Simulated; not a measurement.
**ZnCdS2: one change and its effect**

System: ZnCdS2 (P3m1, 4 atoms in the cell).
Method of run 1: DFT PBEsol, scalar-relativistic, plane waves, PAW, no spin polarisation.

The structure derives from a Materials Project entry. Text and figures count atoms from 1; the logs count them from 0 in places.

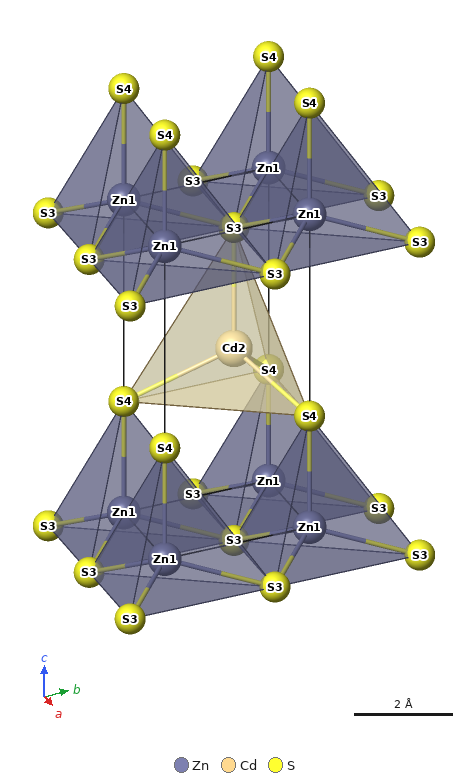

**Figure 1.** The input geometry (polyhedral view of the cell of the calculation, seen slightly off an axis; polyhedra are completed across the faces of the cell; atoms are numbered from 1 in the order of the input).

Input file, run 1:
```yaml
crystal:
  lattice:
    - [4.0108016349, 0.0, 0.0]
    - [-2.0054008175, 3.4734561054, 0.0]
    - [0.0, 0.0, 6.630601]
  atoms:
    - { symbol: Zn, position: [0.0, 0.0, 0.999764] }
    - { symbol: Cd, position: [0.3333333333, 0.6666666667, 0.505625] }
    - { symbol: S, position: [0.3333333333, 0.6666666667, 0.892013] }
    - { symbol: S, position: [0.0, 0.0, 0.354598] }
basis:
  ecutwfc: 420
kpoints:
  mp_grid: { grid: [9, 9, 6] }
hamiltonian:
  xc: pbesol
scf:
  occupations: { method: gaussian, width: 0.05 }
output:
  forces: true
  stress: true
  eigenvalues: true
```

Hardware: 1 thread of an Arm (aarch64) CPU, shared host.

Output, shortened to warnings, some set-up lines, iterations and results (run 1):
```
Basis set: ecut = 420 eV, 1799 PW (Γ), exchange–correlation on 54×54×90 points (8 copies of the dense FFT grid, shifted against one another)
Symmetry: 6 space group operations
k-points: 62 of 486 (time reversal used)
Initial density: superposition of atomic densities (neutral atoms: chi_scale 0, normalization atom), corrected by the library's trained network
[...]
SCF iter   1: F=—  HF=-13237.493875 eV  |F-HF|=—  |Δ(HF+E_count)|=         —  Δρ=5.17e-3  dr2=3.37e-2  ethr=1.77e-3  ⟨swp⟩=5.8  Hψ=7028  notcnv=0
SCF iter   2: F=—  HF=-13237.485680 eV  |F-HF|=—  |Δ(HF+E_count)|=   8.20e-3  Δρ=1.99e-3  dr2=6.27e-3  ethr=7.66e-5  ⟨swp⟩=2.5  Hψ=3319  notcnv=0
SCF iter   3: F=—  HF=-13237.484353 eV  |F-HF|=—  |Δ(HF+E_count)|=   1.33e-3  Δρ=9.69e-4  dr2=6.93e-4  ethr=1.43e-5  ⟨swp⟩=2.0  Hψ=2576  notcnv=0
SCF iter   4: F=—  HF=-13237.484165 eV  |F-HF|=—  |Δ(HF+E_count)|=   1.88e-4  Δρ=3.80e-4  dr2=1.56e-4  ethr=1.58e-6  ⟨swp⟩=2.0  Hψ=2210  notcnv=0
SCF iter   5: F=—  HF=-13237.484224 eV  |F-HF|=—  |Δ(HF+E_count)|=   5.92e-5  Δρ=1.41e-4  dr2=2.81e-5  ethr=3.55e-7  ⟨swp⟩=2.1  Hψ=2324  notcnv=0
SCF iter   6: F=—  HF=-13237.484308 eV  |F-HF|=—  |Δ(HF+E_count)|=   8.42e-5  Δρ=4.87e-5  dr2=2.49e-6  ethr=6.38e-8  ⟨swp⟩=2.4  Hψ=2801  notcnv=0
SCF iter   7: F=—  HF=-13237.484313 eV  |F-HF|=—  |Δ(HF+E_count)|=   4.52e-6  Δρ=1.24e-5  dr2=2.27e-7  ethr=5.67e-9  ⟨swp⟩=2.0  Hψ=2670  notcnv=0
SCF iter   8: F=-13237.484313 eV  HF=-13237.484313 eV  |F-HF|=2.69e-8  |Δ(HF+E_count)|=   4.03e-7  Δρ=4.00e-6  dr2=1.80e-8  ethr=2.27e-10  ⟨swp⟩=5.5  Hψ=6853  notcnv=0
SCF 1 converged in 8 iterations: F = -13237.484313 eV  dr2 = 1.80e-8
SCF converged after 8 iterations
Free energy (F): -13237.484313 eV
Harris-Foulkes:  -13237.484313 eV  (|F-HF|=2.69e-8)
Internal energy: -13237.484313 eV  (E = F + TS)
E sigma→0 (E₀):  -13237.484313 eV
Fermi energy:    6.503716 eV
--- Per-component energies (eV) ---
  E_band       = -524.158431
  E_kinetic    = 847.052461
  E_local      = -6226.310979  (includes V_loc(G=0)·N_el)
  E_nonlocal   = 710.360988
  E_hartree    = 2769.491365
  E_xc         = -501.610198
  E_vxc        = -445.998113  (∫ρ·V_xc dr)
  E_paw        = -6974.618600  (= ΣΔE_a)
  E_vpaw       = -948.249658  (= ΣTr[D̂ρ^β])
  E_aug_tail   = -0.000341  (compensation charges beyond the density's cutoff)
  E_ewald      = -3863.112222
  E_core_change = 1.263213  (= ΣΔE_core)
  E_smearing   = -0.000000  (= −TS)
  E_closure    = -0.000000  (closes the sum)
  Σ components = -13237.484313   (vs F -13237.484313, Δ=0.00e0)
--- Forces (eV/Å), atoms counted from 1 ---
  atom   1  Zn     0.00000000     0.00000000     0.03108067
  atom   2  Cd    -0.00000000     0.00000000    -0.03398820
  atom   3  S     -0.00000000     0.00000000    -0.04787502
  atom   4  S      0.00000000    -0.00000000     0.05079409
  max |Σ_I F_I| component: 1.15e-5 eV/Å
--- Stress (GPa, compression-positive) ---
       -3.254896       0.000000       0.000000
        0.000000      -3.254896      -0.000000
        0.000000      -0.000000      -3.419343
  P = ⅓ Tr σ = -3.3097 GPa (-33.097 kbar)
```

The input of run 2 differs as follows (lines with − go, lines with + come):
```diff
-  mp_grid: { grid: [9, 9, 6] }
+  mp_grid: { grid: [9, 9, 4] }
```

Predict how the results change.

The free energy of run 2 is 0.04 meV per atom higher, which measures how much it depends on this numerical setting. The number of SCF iterations is the same. The irreducible k-points go from 62 to 43.

Output, shortened to warnings, some set-up lines, iterations and results (run 2):
```
Basis set: ecut = 420 eV, 1799 PW (Γ), exchange–correlation on 54×54×90 points (8 copies of the dense FFT grid, shifted against one another)
Symmetry: 6 space group operations
k-points: 43 of 324 (time reversal used)
Initial density: superposition of atomic densities (neutral atoms: chi_scale 0, normalization atom), corrected by the library's trained network
[...]
SCF iter   1: F=—  HF=-13237.493710 eV  |F-HF|=—  |Δ(HF+E_count)|=         —  Δρ=5.17e-3  dr2=3.37e-2  ethr=1.77e-3  ⟨swp⟩=5.7  Hψ=4846  notcnv=0
SCF iter   2: F=—  HF=-13237.485514 eV  |F-HF|=—  |Δ(HF+E_count)|=   8.20e-3  Δρ=1.99e-3  dr2=6.27e-3  ethr=7.65e-5  ⟨swp⟩=2.4  Hψ=2298  notcnv=0
SCF iter   3: F=—  HF=-13237.484192 eV  |F-HF|=—  |Δ(HF+E_count)|=   1.32e-3  Δρ=9.69e-4  dr2=6.93e-4  ethr=1.42e-5  ⟨swp⟩=2.0  Hψ=1782  notcnv=0
SCF iter   4: F=—  HF=-13237.484001 eV  |F-HF|=—  |Δ(HF+E_count)|=   1.91e-4  Δρ=3.80e-4  dr2=1.56e-4  ethr=1.58e-6  ⟨swp⟩=2.0  Hψ=1527  notcnv=0
SCF iter   5: F=—  HF=-13237.484057 eV  |F-HF|=—  |Δ(HF+E_count)|=   5.63e-5  Δρ=1.42e-4  dr2=2.81e-5  ethr=3.54e-7  ⟨swp⟩=2.1  Hψ=1631  notcnv=0
SCF iter   6: F=—  HF=-13237.484150 eV  |F-HF|=—  |Δ(HF+E_count)|=   9.26e-5  Δρ=4.88e-5  dr2=2.51e-6  ethr=6.39e-8  ⟨swp⟩=2.5  Hψ=1952  notcnv=0
SCF iter   7: F=—  HF=-13237.484154 eV  |F-HF|=—  |Δ(HF+E_count)|=   4.52e-6  Δρ=1.25e-5  dr2=2.30e-7  ethr=5.70e-9  ⟨swp⟩=2.0  Hψ=1856  notcnv=0
SCF iter   8: F=-13237.484155 eV  HF=-13237.484155 eV  |F-HF|=2.69e-8  |Δ(HF+E_count)|=   4.07e-7  Δρ=4.01e-6  dr2=1.81e-8  ethr=2.27e-10  ⟨swp⟩=5.5  Hψ=4756  notcnv=0
SCF 1 converged in 8 iterations: F = -13237.484155 eV  dr2 = 1.81e-8
SCF converged after 8 iterations
Free energy (F): -13237.484155 eV
Harris-Foulkes:  -13237.484155 eV  (|F-HF|=2.69e-8)
Internal energy: -13237.484155 eV  (E = F + TS)
E sigma→0 (E₀):  -13237.484155 eV
Fermi energy:    6.503745 eV
--- Per-component energies (eV) ---
  E_band       = -524.157292
  E_kinetic    = 847.053755
  E_local      = -6226.313115  (includes V_loc(G=0)·N_el)
  E_nonlocal   = 710.361304
  E_hartree    = 2769.493196
  E_xc         = -501.610147
  E_vxc        = -445.998091  (∫ρ·V_xc dr)
  E_paw        = -6974.619798  (= ΣΔE_a)
  E_vpaw       = -948.251677  (= ΣTr[D̂ρ^β])
  E_aug_tail   = -0.000341  (compensation charges beyond the density's cutoff)
  E_ewald      = -3863.112222
  E_core_change = 1.263213  (= ΣΔE_core)
  E_smearing   = -0.000000  (= −TS)
  E_closure    = 0.000000  (closes the sum)
  Σ components = -13237.484155   (vs F -13237.484155, Δ=0.00e0)
--- Forces (eV/Å), atoms counted from 1 ---
  atom   1  Zn     0.00000000     0.00000000     0.03115673
  atom   2  Cd    -0.00000000     0.00000000    -0.03385769
  atom   3  S     -0.00000000     0.00000000    -0.04786489
  atom   4  S      0.00000000    -0.00000000     0.05057768
  max |Σ_I F_I| component: 1.18e-5 eV/Å
--- Stress (GPa, compression-positive) ---
       -3.254721       0.000000       0.000000
        0.000000      -3.254721       0.000000
        0.000000      -0.000000      -3.422130
  P = ⅓ Tr σ = -3.3105 GPa (-33.105 kbar)
```

The two runs side by side:

| quantity | run 1 | run 2 |
| --- | --- | --- |
| outcome | converged | converged |
| free energy per atom (eV) | −3309.3711 | −3309.3710 |
| gap on the mesh (eV) | 1.18 | 1.18 |
| pressure (GPa) | −3.31 | −3.31 |
| largest force (eV/Å) | 0.051 | 0.051 |
| SCF iterations | 8 | 8 |
| irreducible k-points | 62 | 43 |
| plane waves at Γ | 1799 | 1799 |
| wall time (shared host) | 12 s | 8.7 s |
